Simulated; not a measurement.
**NiBi: densities and their changes**

Space group P6_3/mmc; the calculation finds a residual pressure of about 3 GPa at this fixed cell; computed without spin polarisation. The cell comes from a database of computed structures, not from a measurement.

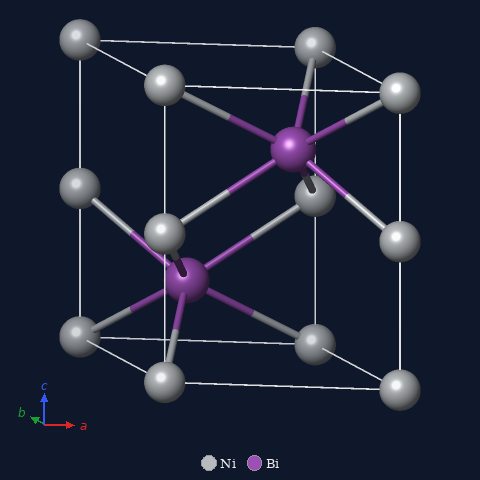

The conventional cell.

The calculation's input:

```
crystal:
  lattice:
    - [4.1179380196, 0.0, 0.0]
    - [-2.0589690098, 3.5662389361, 0.0]
    - [0.0, 0.0, 5.24380966]
  atoms:
    - { symbol: Ni, position: [0.0, 0.0, 0.5] }
    - { symbol: Ni, position: [0.0, 0.0, 0.0] }
    - { symbol: Bi, position: [0.33333333, 0.66666667, 0.25] }
    - { symbol: Bi, position: [0.66666667, 0.33333333, 0.75] }
basis:
  ecutwfc: 500
  fft_grid_basis: typed
kpoints:
  mp_grid: { grid: [9, 9, 6] }
hamiltonian:
  xc: pbe
  pseudopotentials: { kind: paw }
scf:
  occupations: { method: gaussian, width: 0.05 }
output:
  forces: true
  stress: true
  eigenvalues: true
  bader: true
  write_density: true
  volumetric_format: npy
  elf: true
```

Launched as:

```sh
dft run input.yaml --threads 1 --pin off --max-ram 2560MiB --backend cpu --events-out ev --progress --plain --runs-dir out
```

The picture shows the conventional cell (a = 4.12 Å, b = 4.12 Å, c = 5.24 Å, α = 90.00°, β = 90.00°, γ = 120.00°).

Theory: DFT PBE, scalar-relativistic, plane waves, PAW.

Core electrons are frozen (PAW), so the maps are meaningful between the atoms, not at the nuclei.

### 1. Bonding charge

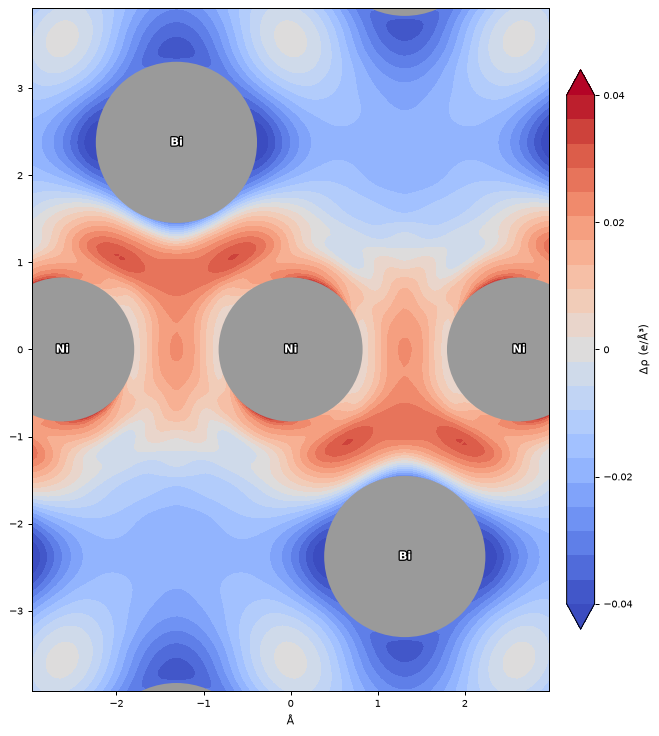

Bonding charge density, ρ(crystal) − Σ ρ(neutral atoms): a map on the (110) plane of the conventional cell, with grey discs over the atomic cores. Cores are masked to 0.8 Å (Ni) and 0.9 Å (Bi).

What does the deformation density say about the bonding?

Answer. Ni–Ni (2.62 Å): Δρ is +0.02 e/Å³ at the midpoint.
- Bi–Ni (2.71 Å): Δρ is +0.03 e/Å³ at the midpoint.
- Bi–Bi (3.54 Å): Δρ is about zero at the midpoint.
- Over the whole cell, outside the masked cores, the largest gain, 0.03 e/Å³, lies 1.3 Å from a nickel nucleus and 1.5 Å from a bismuth one, and the largest loss lies at the edge of the masked core of Bi.
- The rearranged charge, half the integral of |Δρ|, is about 0.17 e an atom.
- Bader charges: Ni −0.24 and Bi +0.24 e. Among metals such charges hang on how the charge between the atoms is shared out.

### 2. Change of volume

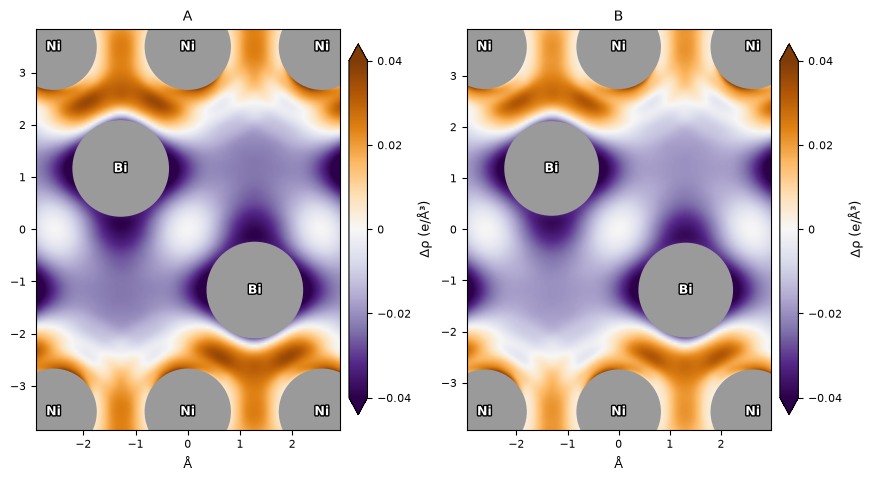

NiBi: deformation density on the (110) plane of the conventional cell at two volumes, with the same fractional coordinates and one colour scale. Grey discs cover the cores. Panel A has 94 % of the volume of panel B.

What changes between the database cell and the scaled one?

Answer. From B to A, Ni–Ni goes from 2.62 to 2.57 Å, and Δρ at its midpoint from +0.021 to +0.025 e/Å³. From B to A, Bi–Ni goes from 2.71 to 2.66 Å, and Δρ at its midpoint from +0.029 to +0.032 e/Å³. From B to A, Bi–Bi goes from 3.54 to 3.47 Å, and Δρ at its midpoint stays at about zero. The pressure is 3 GPa in B and 11 GPa in A. The rearranged charge is 0.17 e an atom in B and 0.18 e in A.

### 3. Moving an atom

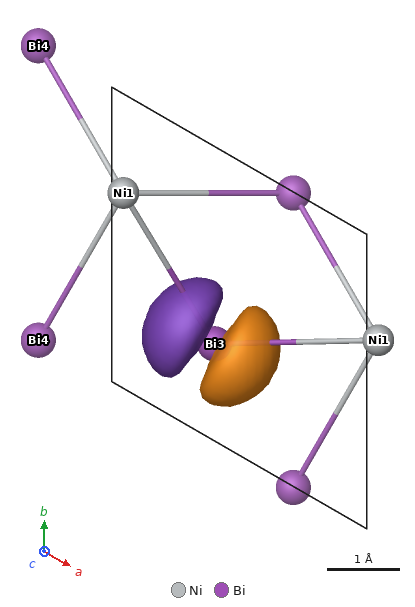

NiBi: one atom of the 4-atom cell (and its periodic copies) was moved a little. Density after less density before, orange at +0.3 and purple at −0.3 e/Å³, seen along the c axis; cell a = 4.12 Å, b = 4.12 Å, c = 5.24 Å, α = 90.00°, β = 90.00°, γ = 120.00°. The lobes lie largely inside the PAW sphere, where the density is a smoothed one.

Find the displaced atom and its direction.

Answer. Bi3 moved towards the orange lobe, down and to the right in the picture. In the run the shift was 0.10 Å along [1 0 0] in the axes of the cell drawn.

How much does the computed force on the atom change?

Answer. The force on it changes by 0.63 eV/Å along the move, against it: a stiffness of about 6.3 eV/Å² for this sublattice shift.

### 4. Putting it together

The two pressures give a mean stiffness −ΔP/Δln V of about 123 GPa over this range, with the atoms held at their fractional positions.

Run times: 58 s (base cell), 54 s (scaled cell) and 2.4 min (moved atom), on 1 thread of Arm Neoverse N1 (shared host).
